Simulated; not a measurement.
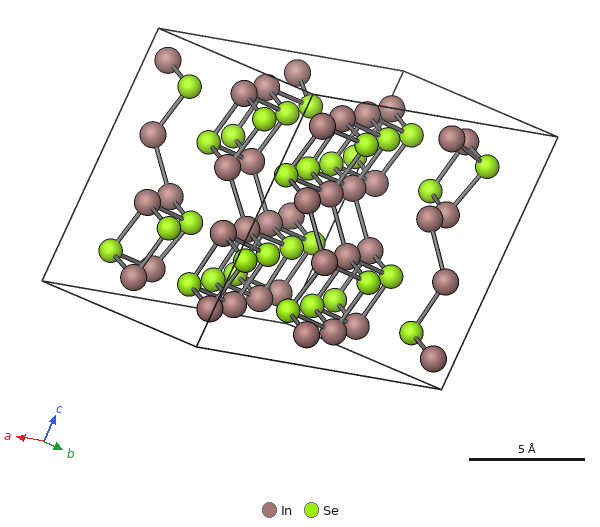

Fig. 1: The structure as given in the input (ball-and-stick view of the cell of the calculation, seen at an oblique angle). An atom can appear more than once, as a periodic image.

# In₃₂Se₃₁ (charge +1): single-point calculation (part 1 of 2)

The run: single-point calculation of In₃₂Se₃₁ (defect cell, 63 atoms in the cell, total charge +1). Method and program: DFT PBE, scalar-relativistic, plane waves, PAW, spin-polarised.

The structure derives from an entry of the Crystallography Open Database.

Output
```
Engine: dft, x86_64-unknown-linux-gnu
Pseudopotentials: kind: paw
Pseudopotential: In, paw, valence charge 13, recommended cutoff 420 eV (normal), In.paw
Pseudopotential: Se, paw, valence charge 16, recommended cutoff 420 eV (normal), Se.paw
Functional definition: PBE
  parameter kappa = 0.804
  parameter beta = 0.06672455060314922
  exchange = pbe_x(kappa = kappa, mu = beta*pi^2/3)
  correlation = pbe_c(beta = beta)
Crystal: 63 atoms, lattice volume = 1668.382 Å³
Basis set: ecut = 420 eV, 32573 PW (Γ), exchange–correlation on 180×180×192 points (8 copies of the dense FFT grid, shifted against one another)
Bands: 548, of which v1, the nominal top of the filled ones, is band 456 counted from 1 (455 counted from 0)
Symmetry: 1 space group operations
Space group: P1 (ITA 1), of the structure as read, at distance tolerance 1.2e-4 Å
Magnetic group: BNS 1.1 (UNI 1), of the structure as read, at distance tolerance 1.2e-4 Å
k-points: 1
Non-local potential: In, projectors of the file, l = 0: 2, l = 1: 2, l = 2: 2, l = 3: 2
Non-local potential: Se, projectors of the file, l = 0: 2, l = 1: 2, l = 2: 3, l = 3: 1
PAW form: soft (Blöchl's): semilocal exchange-correlation on the pseudo side does not see the compensation charge
PAW one-centre angular grid: In, 590 points (default); XC on 64 Gauss nodes
PAW one-centre angular grid: Se, 590 points (default); XC on 64 Gauss nodes
Initial density: superposition of atomic densities (chi_scale 0.1, normalization cell, long waves kept (reshape's long-wave potential 0.17 eV rms))
Starting moments: Σ|m| = 1.6 μB on 8 of 63 sites
Initial wavefunctions: pseudopotential atomic-orbital guess
Functional: x = pbe(κ = 0.804, μ = 0.2195149727645171), c = pbe(β = 0.06672455060314922)
SCF iter   1: F=—  HF=-348723.144861 eV  |F-HF|=—  |Δ(HF+E_count)|=         —  Δρ=2.14e-2 (↑2.08e-2 ↓2.14e-2)  dr2=4.75e1  dr2_m=2.85e-1  M=0.078 μB ∫|m|=0.175 μB  β_m=0.30  ethr=3.10e-3  ⟨swp⟩=6.0  Hψ=4295  notcnv=0  defer=2
preconditioner: auto → Kerker (q_TF=auto, 2.467 Å⁻¹)  [metal: Δε(μ)=0.007 eV  Ē_g=14.443 eV  σ=0.050 eV  W_gap=0.08  n_scr=428 (ndim 8)  ℏωp=22.3 eV  f_vac=0.006  D(μ)=22.46/eV (n_scr^D=112)]
spin=Collinear: Kerker preconditioning applied to the charge; magnetization (m = ρ↑ − ρ↓) channel mixes plain (no charge-response kernel on spin).
SCF iter   2: F=—  HF=-348717.023140 eV  |F-HF|=—  |Δ(HF+E_count)|=    6.12e0  Δρ=1.52e-2 (↑1.49e-2 ↓1.52e-2)  dr2=2.62e1  dr2_m=1.41e-1  M=0.065 μB ∫|m|=0.138 μB  β_m=0.30  ethr=3.10e-3  ⟨swp⟩=2.0  Hψ=1276  notcnv=0  defer=170
SCF iter   3: F=—  HF=-348709.693568 eV  |F-HF|=—  |Δ(HF+E_count)|=    7.33e0  Δρ=4.99e-3 (↑4.99e-3 ↓4.52e-3)  dr2=1.84e0  dr2_m=6.96e-2  M=0.064 μB ∫|m|=0.115 μB  β_m=0.30  ethr=2.88e-3  ⟨swp⟩=3.0  Hψ=1554  notcnv=0  defer=170
SCF iter   4: F=—  HF=-348709.114201 eV  |F-HF|=—  |Δ(HF+E_count)|=   5.79e-1  Δρ=2.92e-3 (↑2.92e-3 ↓2.69e-3)  dr2=6.09e-1  dr2_m=3.44e-2  M=0.057 μB ∫|m|=0.097 μB  β_m=0.30  ethr=2.02e-4  ⟨swp⟩=2.0  Hψ=2182  notcnv=0  defer=176
SCF iter   5: F=—  HF=-348709.160575 eV  |F-HF|=—  |Δ(HF+E_count)|=   4.64e-2  Δρ=1.69e-3 (↑1.40e-3 ↓1.69e-3)  dr2=1.28e-1  dr2_m=1.71e-2  M=0.053 μB ∫|m|=0.084 μB  β_m=0.30  ethr=6.69e-5  ⟨swp⟩=2.0  Hψ=1530  notcnv=0  defer=176
SCF iter   6: F=—  HF=-348709.050781 eV  |F-HF|=—  |Δ(HF+E_count)|=   1.10e-1  Δρ=1.13e-3 (↑8.64e-4 ↓1.13e-3)  dr2=4.94e-2  dr2_m=8.45e-3  M=0.049 μB ∫|m|=0.074 μB  β_m=0.30  ethr=1.40e-5  ⟨swp⟩=2.0  Hψ=1840  notcnv=0  defer=176
SCF iter   7: F=—  HF=-348709.052156 eV  |F-HF|=—  |Δ(HF+E_count)|=   1.38e-3  Δρ=6.66e-4 (↑6.07e-4 ↓6.66e-4)  dr2=1.42e-2  dr2_m=4.20e-3  M=0.046 μB ∫|m|=0.066 μB  β_m=0.30  ethr=5.42e-6  ⟨swp⟩=2.0  Hψ=1480  notcnv=0  defer=176
Mixer restart at iter 7: flushing history
spin-set hold released at iteration 7 (site moments contracting): the magnetisation degrees of freedom join the quasi-Newton model from the next iteration; the mixer history was flushed
SCF iter   8: F=—  HF=-348709.042073 eV  |F-HF|=—  |Δ(HF+E_count)|=   1.01e-2  Δρ=4.94e-4 (↑4.51e-4 ↓4.94e-4)  dr2=1.22e-2  dr2_m=2.08e-3  M=0.043 μB ∫|m|=0.059 μB  β_m=0.50  ethr=1.56e-6  ⟨swp⟩=2.0  Hψ=1230  notcnv=0  defer=176
SCF iter   9: F=—  HF=-348709.038442 eV  |F-HF|=—  |Δ(HF+E_count)|=   3.63e-3  Δρ=1.68e-4 (↑1.57e-4 ↓1.68e-4)  dr2=6.00e-3  dr2_m=1.34e-4  M=0.037 μB ∫|m|=0.047 μB  β_m=0.70  ethr=1.34e-6  ⟨swp⟩=2.0  Hψ=1832  notcnv=0  defer=176
SCF iter  10: F=—  HF=-348709.037981 eV  |F-HF|=—  |Δ(HF+E_count)|=   4.61e-4  Δρ=5.22e-5 (↑5.20e-5 ↓5.22e-5)  dr2=1.93e-3  dr2_m=4.67e-6  M=0.031 μB ∫|m|=0.037 μB  β_m=0.85  ethr=6.58e-7  ⟨swp⟩=2.0  Hψ=1098  notcnv=0  defer=176
SCF iter  11: F=—  HF=-348709.037805 eV  |F-HF|=—  |Δ(HF+E_count)|=   1.76e-4  Δρ=1.68e-5 (↑1.68e-5 ↓1.66e-5)  dr2=2.05e-4  dr2_m=2.24e-7  M=0.023 μB ∫|m|=0.028 μB  β_m=0.93  ethr=2.12e-7  ⟨swp⟩=2.0  Hψ=1136  notcnv=0  defer=176
SCF iter  12: F=—  HF=-348709.037761 eV  |F-HF|=—  |Δ(HF+E_count)|=   4.37e-5  Δρ=1.03e-5 (↑9.46e-6 ↓1.03e-5)  dr2=2.10e-5  dr2_m=9.14e-8  M=0.019 μB ∫|m|=0.022 μB  β_m=0.94  ethr=2.25e-8  ⟨swp⟩=2.0  Hψ=1832  notcnv=0  defer=176
SCF iter  13: F=—  HF=-348709.037708 eV  |F-HF|=—  |Δ(HF+E_count)|=   5.38e-5  Δρ=5.48e-6 (↑5.48e-6 ↓5.34e-6)  dr2=8.41e-6  dr2_m=3.95e-8  M=0.017 μB ∫|m|=0.020 μB  β_m=0.83  ethr=2.31e-9  ⟨swp⟩=2.0  Hψ=2008  notcnv=0  defer=176
SCF iter  14: F=—  HF=-348709.037707 eV  |F-HF|=—  |Δ(HF+E_count)|=   2.83e-7  Δρ=3.21e-6 (↑3.19e-6 ↓3.21e-6)  dr2=3.29e-6  dr2_m=2.94e-8  M=0.015 μB ∫|m|=0.017 μB  β_m=0.91  ethr=9.23e-10  ⟨swp⟩=2.0  Hψ=1832  notcnv=0  defer=176
SCF iter  15: F=—  HF=-348709.037708 eV  |F-HF|=—  |Δ(HF+E_count)|=   7.74e-7  Δρ=1.57e-6 (↑1.57e-6 ↓1.46e-6)  dr2=4.20e-7  dr2_m=1.72e-8  M=0.011 μB ∫|m|=0.014 μB  β_m=0.95  ethr=3.61e-10  ⟨swp⟩=2.0  Hψ=1766  notcnv=0  defer=176
SCF iter  16: F=—  HF=-348709.037708 eV  |F-HF|=—  |Δ(HF+E_count)|=   1.37e-7  Δρ=1.10e-6 (↑1.10e-6 ↓1.00e-6)  dr2=1.01e-7  dr2_m=1.19e-8  M=0.010 μB ∫|m|=0.011 μB  β_m=0.98  ethr=4.61e-11  ⟨swp⟩=2.0  Hψ=1832  notcnv=0  defer=176
SCF iter  17: F=—  HF=-348709.037708 eV  |F-HF|=—  |Δ(HF+E_count)|=   9.20e-8  Δρ=8.51e-7 (↑8.51e-7 ↓7.98e-7)  dr2=2.99e-8  dr2_m=8.59e-9  M=0.008 μB ∫|m|=0.010 μB  β_m=0.99  ethr=1.10e-11  ⟨swp⟩=10.0  Hψ=5230  notcnv=0
SCF iter  18: F=—  HF=-348709.037708 eV  |F-HF|=—  |Δ(HF+E_count)|=   8.05e-8  Δρ=6.42e-7 (↑5.97e-7 ↓6.42e-7)  dr2=7.74e-9  dr2_m=5.41e-9  M=0.006 μB ∫|m|=0.008 μB  β_m=0.98  ethr=3.29e-12  ⟨swp⟩=3.5  Hψ=2919  notcnv=0
SCF iter  19: F=—  HF=-348709.037708 eV  |F-HF|=—  |Δ(HF+E_count)|=   4.51e-8  Δρ=5.23e-7 (↑4.76e-7 ↓5.23e-7)  dr2=3.91e-9  dr2_m=3.45e-9  M=0.005 μB ∫|m|=0.006 μB  β_m=0.99  ethr=1.00e-12  ⟨swp⟩=3.0  Hψ=2908  notcnv=0
SCF iter  20: F=—  HF=-348709.037709 eV  |F-HF|=—  |Δ(HF+E_count)|=   3.55e-8  Δρ=3.81e-7 (↑3.81e-7 ↓3.75e-7)  dr2=2.08e-9  dr2_m=2.01e-9  M=0.004 μB ∫|m|=0.005 μB  β_m=0.99  ethr=1.00e-12  ⟨swp⟩=3.0  Hψ=2918  notcnv=0
SCF iter  21: F=—  HF=-348709.037709 eV  |F-HF|=—  |Δ(HF+E_count)|=   1.72e-8  Δρ=2.98e-7 (↑2.95e-7 ↓2.98e-7)  dr2=1.18e-9  dr2_m=1.31e-9  M=0.003 μB ∫|m|=0.004 μB  β_m=1.00  ethr=1.00e-12  ⟨swp⟩=3.0  Hψ=2917  notcnv=0
SCF iter  22: F=-348709.037709 eV  HF=-348709.037709 eV  |F-HF|=1.46e-9  |Δ(HF+E_count)|=   1.01e-8  Δρ=2.52e-7 (↑2.52e-7 ↓2.42e-7)  dr2=4.65e-10  dr2_m=9.10e-10  M=0.003 μB ∫|m|=0.003 μB  ethr=1.00e-12  ⟨swp⟩=3.0  Hψ=2788  notcnv=0
SCF 1 converged in 22 iterations: F = -348709.037709 eV  dr2 = 4.65e-10
  greatest PAW one-centre occupation: 1.000 electrons in one spin orbital (limit 2), on the Se atom at site 33 (counted from 0), in its partial waves of l = 2
```

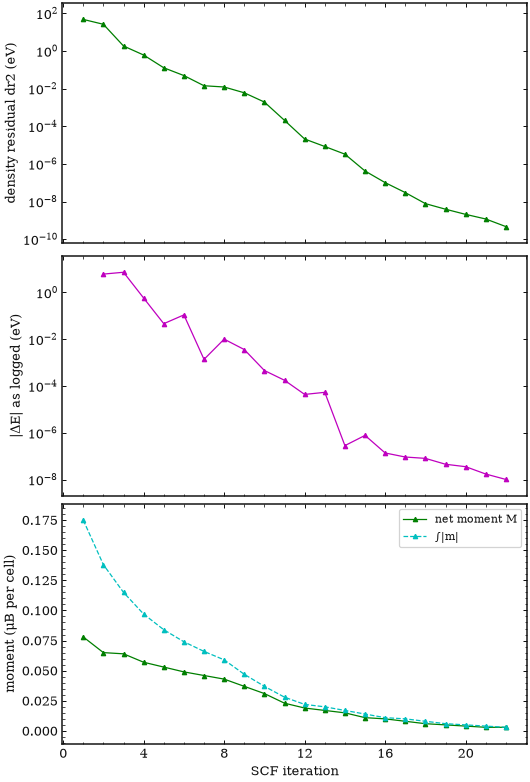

Fig. 2: Convergence of the self-consistent field: density residual dr2, size of the energy change and magnetic moment against the SCF iteration. The residual falls at every step. The net moment stays at 0.0 μB per cell, and ∫|m| falls to zero.

```
WARN: the starting moments were not kept: the SCF closed with an absolute magnetisation of 3.1e-3 μB, where they sum to 1.6 μB in size (8 sites). That is at most 0.1 of that sum. Measured as dr2_m measures the in/out step, that magnetisation stands 8.4e-8 eV from none, at or under the dr2_threshold of 1.0e-7 eV: it is no larger than a step whose dr2_m would equal this threshold. The system may hold no moment; this SCF shows only that its start led to no more than that. To try another start: raise the starting moments (crystal.atoms[].spin, magnetization.per_species, magnetization.initial_magnetization, or on a non-collinear deck that types none of these the spinor_matrix: blocks that start its atoms; where the total moment is fixed, keep their sum and leave initial_magnetization as it is; typed ones take the place of any that the run laid by itself, positive ones on a crystal's lanthanoids without a Hubbard term where scf.initial_density.shell_occupations: [] is typed) or, if the notice of its spin-set hold's release reads "site moments contracting" or "site moments show no strong build", lengthen the hold (scf.mixing.spin_hold: { on: { confirm: 4 } }). Each may lead to a state that holds a moment. A second SCF, from the converged charge density, with the starting moments and any scf.initial_density.shell_occupations laid on it anew, would have followed, and was not run: the deck does not ask for one (magnetization.retry_lost_moments is false, the default). To let it run, set magnetization.retry_lost_moments: true and run the deck again, where that key's refused combinations let it; where memory then withholds it, that run's warning says so.
SCF converged after 22 iterations
Magnetization: 0.0026 μB (455.5013 up, 455.4987 down)
Absolute magnetization: 0.0031 μB (∫|ρ↑−ρ↓|, with the PAW one-centre terms)
Spin contamination: 0.0000 ħ² per cell (⟨S²⟩ above its minimum at these occupations)
Per-site moments (μB) at R_I (Å): [(1.1494729472383757e-5, 1.1020885873002648), (1.46994976481126e-5, 1.0851747381882746), (6.363857341142299e-5, 1.1208278550287942), (1.2418559150584782e-5, 1.097592135555397), (2.81464663000841e-6, 1.111577090071164), (1.2371296262334251e-5, 1.097405761980438), (2.796772724993419e-6, 1.1115291729301546), (4.57478603557184e-6, 1.105727240790003), (6.44173695873456e-5, 1.1212260701049632), (4.609779582215239e-6, 1.107416000635149), (1.2631367369894428e-6, 1.105637777859977), (1.414546201781008e-5, 1.1052401488485417), (4.598934001127683e-6, 1.1073520974652666), (7.623999870018589e-6, 1.1063651317470666), (4.560441346746251e-6, 1.1057877309285233), (7.6079787120011635e-6, 1.1062399119949047), (7.800986135807779e-7, 1.0930082372886811), (3.43304323046371e-6, 1.093579928359225), (5.3498878895184985e-5, 1.1328479449800375), (6.5124970760219575e-6, 1.105116197187793), (-9.049756377288525e-7, 1.1056982977466572), (6.515233682620875e-6, 1.1051677438272354), (-8.976700961618901e-7, 1.105738085549017), (1.773454955789388e-6, 1.107717453078412), (5.4050915513821504e-5, 1.1332702057780581), (2.7393875742290216e-6, 1.1039900250099886), (-1.3795158591519816e-7, 1.0976960111662768), (1.1274422701047927e-5, 1.1089037583921146), (2.7322669423023266e-6, 1.1040014032403531), (4.3462347813121976e-6, 1.1045096875414282), (1.7713581904871895e-6, 1.1077926020301605), (4.358981222923476e-6, 1.1045441778364382), (2.827254517906714e-5, 1.105637777859977), (3.998338937175528e-5, 1.093579928359225), (5.521651674384948e-5, 1.107717453078412), (2.4602344214611786e-5, 1.097405761980438), (5.5155290128510785e-5, 1.1077926020301605), (2.4644654789463623e-5, 1.097592135555397), (4.3460677266139364e-5, 1.108534659400817), (4.006046743865539e-5, 1.0935943482565176), (2.24557565671306e-5, 1.1062399119949047), (2.0970919463155377e-5, 1.1052401488485417), (3.752667060791887e-5, 1.1020885873002648), (2.2354307267694764e-5, 1.1063651317470666), (3.404826997221244e-5, 1.1057877309285233), (4.312797171773632e-5, 1.108611740867661), (3.4019551912464136e-5, 1.105727240790003), (-3.896863580001096e-6, 1.1089037583921146), (0.00011584491503710946, 1.0930082372886811), (1.280329942943851e-5, 1.1108105536512802), (3.901552132189035e-5, 1.105738085549017), (1.7902561789851756e-5, 1.105116197187793), (3.9292062013709396e-5, 1.1056982977466572), (1.7951361994140323e-5, 1.1051677438272354), (3.7551935559663336e-5, 1.1045441778364382), (1.2813005868455006e-5, 1.1107570765446162), (7.061252807824303e-5, 1.0851866698219594), (2.3489604919795087e-5, 1.1022576319247954), (6.218738171501578e-6, 1.0976960111662768), (7.022585527396905e-5, 1.0851747381882746), (7.793325528105399e-6, 1.1040014032403531), (3.765998942600474e-5, 1.1045096875414282), (7.777014220924443e-6, 1.1039900250099886)]
Free energy (F): -348709.037709 eV
Harris-Foulkes:  -348709.037709 eV  (|F-HF|=1.46e-9)
Internal energy: -348709.009499 eV  (E = F + TS)
E sigma→0 (E₀):  -348709.023604 eV
Entropy (-TS):   -0.028209 eV (-0.448 meV/atom)
Fermi energy:    8.240921 eV
--- Per-component energies (eV) ---
  E_band       = -13037.476331
  E_kinetic    = 11421.991381
  E_local      = -115929.241490  (includes V_loc(G=0)·N_el)
  E_nonlocal   = -6716.263322
  E_hartree    = 53652.294975
  E_xc         = -10111.564596
  E_vxc        = -6208.848351  (∫ρ·V_xc dr)
  E_paw        = -192201.187213  (= ΣΔE_a)
  E_vpaw       = -2909.686527  (= ΣTr[D̂ρ^β])
  E_aug_tail   = -0.017646  (compensation charges beyond the density's cutoff)
  E_ewald      = -88825.021589
  E_smearing   = -0.028209  (= −TS)
  E_closure    = 0.000000  (closes the sum)
  E_deformation_potential = 14.108548  (in the stress; not in F)
  Σ components = -348709.037709   (vs F -348709.037709, Δ=0.00e0)
--- Forces (eV/Å), atoms counted from 1 ---
  atom   1  In    -0.03919298     0.00147853     0.04059987
  atom   2  In     0.04782284    -0.00016971     0.08157783
  atom   3  In    -0.24936884     0.01196818     0.05713003
  atom   4  In    -0.05809682     0.03225705     0.00616773
  atom   5  In     0.02613301    -0.00671046     0.05228015
  atom   6  In    -0.05716043    -0.03455196     0.00649210
  atom   7  In     0.02588315     0.00915283     0.05252704
  atom   8  In    -0.02801973     0.01367206     0.01393376
  atom   9  In    -0.25087956    -0.01156002     0.05676975
  atom  10  In    -0.02935046    -0.00176593     0.04765228
  atom  11  In     0.00244709     0.00057091     0.05206771
  atom  12  In    -0.10261982    -0.00060022     0.01043036
  atom  13  In    -0.02849276     0.00087791     0.04731566
  atom  14  In    -0.04918757    -0.03268153     0.03262195
  atom  15  In    -0.02878454    -0.01359765     0.01285563
  atom  16  In    -0.04925290     0.03119962     0.03220771
  atom  17  In     0.01499201    -0.00064898    -0.03436182
  atom  18  In     0.07430351    -0.00045495    -0.00311897
  atom  19  In     0.10532460     0.18945860     0.06570383
  atom  20  In     0.07531890     0.01265786    -0.01309279
  atom  21  In    -0.00983604    -0.00858669    -0.00788907
  atom  22  In     0.07555031    -0.01224698    -0.01267586
  atom  23  In    -0.00911440     0.00825911    -0.00776694
  atom  24  In     0.02129298     0.02300378    -0.00107748
  atom  25  In     0.10379392    -0.19436162     0.06782910
  atom  26  In     0.03344157     0.01046135     0.01518896
  atom  27  In     0.02672178    -0.00044491    -0.00185607
  atom  28  In     0.08740205     0.00030547     0.00514487
  atom  29  In     0.03451330    -0.00856753     0.01504227
  atom  30  In     0.04845902    -0.02738427    -0.00530630
  atom  31  In     0.02126656    -0.02301450    -0.00094040
  atom  32  In     0.04995431     0.02726330    -0.00505807
  atom  33  Se     0.02193739    -0.00023361    -0.05212086
  atom  34  Se    -0.00184415    -0.01596112    -0.02331001
  atom  35  Se     0.04834957     0.00356743    -0.05071351
  atom  36  Se    -0.00036786     0.04590857     0.04338681
  atom  37  Se     0.04819450    -0.00621194    -0.05116346
  atom  38  Se     0.00045070    -0.04331293     0.04134729
  atom  39  Se     0.10119979     0.00627844    -0.01576554
  atom  40  Se    -0.00157122     0.01772944    -0.02259402
  atom  41  Se     0.01069624    -0.00672807    -0.03734818
  atom  42  Se     0.03448061     0.00045235     0.01910907
  atom  43  Se     0.05467156    -0.00110963    -0.04352978
  atom  44  Se     0.01086960     0.00858361    -0.03689811
  atom  45  Se     0.01525594     0.03353602     0.00800478
  atom  46  Se     0.09981467    -0.00448934    -0.01450893
  atom  47  Se     0.01559279    -0.03336510     0.00871523
  atom  48  Se    -0.02842811    -0.00011225    -0.00718805
  atom  49  Se     0.07137206     0.00051991    -0.06271444
  atom  50  Se    -0.04183649     0.01817237     0.01649887
  atom  51  Se     0.02323320    -0.03911198    -0.04642870
  atom  52  Se    -0.03440416    -0.00203838     0.01348038
  atom  53  Se     0.02276987     0.03914015    -0.04657636
  atom  54  Se    -0.03318957     0.00464799     0.01358872
  atom  55  Se    -0.02116958    -0.01160262    -0.03384662
  atom  56  Se    -0.04014324    -0.02204501     0.01734332
  atom  57  Se    -0.05763495     0.03575756    -0.13647578
  atom  58  Se    -0.03766632     0.00100470    -0.00573377
  atom  59  Se    -0.01755251     0.00157932    -0.02217885
  atom  60  Se    -0.05726778    -0.03728934    -0.13668957
  atom  61  Se    -0.03511878     0.00602482     0.01076191
  atom  62  Se    -0.02147564     0.01194669    -0.03476487
  atom  63  Se    -0.03448230    -0.00647667     0.00991662
  max |Σ_I F_I| component: 1.58e-6 eV/Å
--- Band table (eV) ---
```

The run behind this (63 atoms in its input) took 3 min (wall time) on 8 threads of Intel Xeon Platinum 8488C (Sapphire Rapids), with a peak memory of 4.8 GiB. The command was `dft run input.yaml --threads 8 --pin off --max-ram 16384MiB --backend cpu --events-out ev --progress --plain --runs-dir out`. The host was shared, and the program was a development build.
